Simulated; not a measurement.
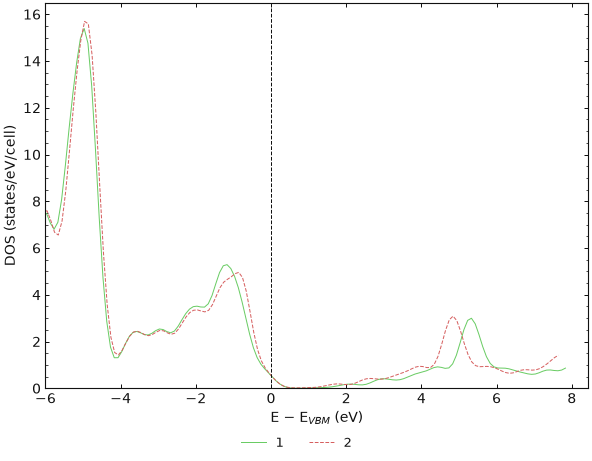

Total densities of states of ZnO, space group P6_3/mmc, 4 atoms in the cell (a = 3.288 Å, c = 7.130 Å (hexagonal axes)), by two methods on the same cell. The DOS curves are built from the levels of the k mesh with Gaussians 0.55 eV wide, which also blur the band edges; ripples of that width can come from the mesh. Each is counted from its own valence-band top.

Question: Which curve is which? The methods: r2SCAN, LDA.

Answer: 1 is r2SCAN; 2 is LDA. r2SCAN gives a gap of 1.12 eV and LDA gives a gap of 0.75 eV.

Settings. r2SCAN: built-in PAW, no spin polarisation, no spin-orbit coupling, 9×9×4 k mesh, 500 eV cutoff, Fermi-Dirac smearing of 0.05 eV. LDA: built-in PAW, no spin polarisation, no spin-orbit coupling, 9×9×4 k mesh, 420 eV cutoff, Fermi-Dirac smearing of 0.05 eV.

Gaps are the smallest over all k points computed. The cell is at −4 GPa in r2SCAN and −8 GPa in LDA. The PAW data sets were made with another functional. LDA, GGA and most meta-GGA functionals understate gaps. The usual form of ZnO is wurtzite.

Wall-clock times with 4 atoms in the input: LDA band structure, 9.1 s; r2SCAN band structure, 17 s. They ran on one thread of Intel Xeon at 2.3 GHz. Each time covers all that its run computed. The hosts were shared, so the times are rough. The program was a development build.
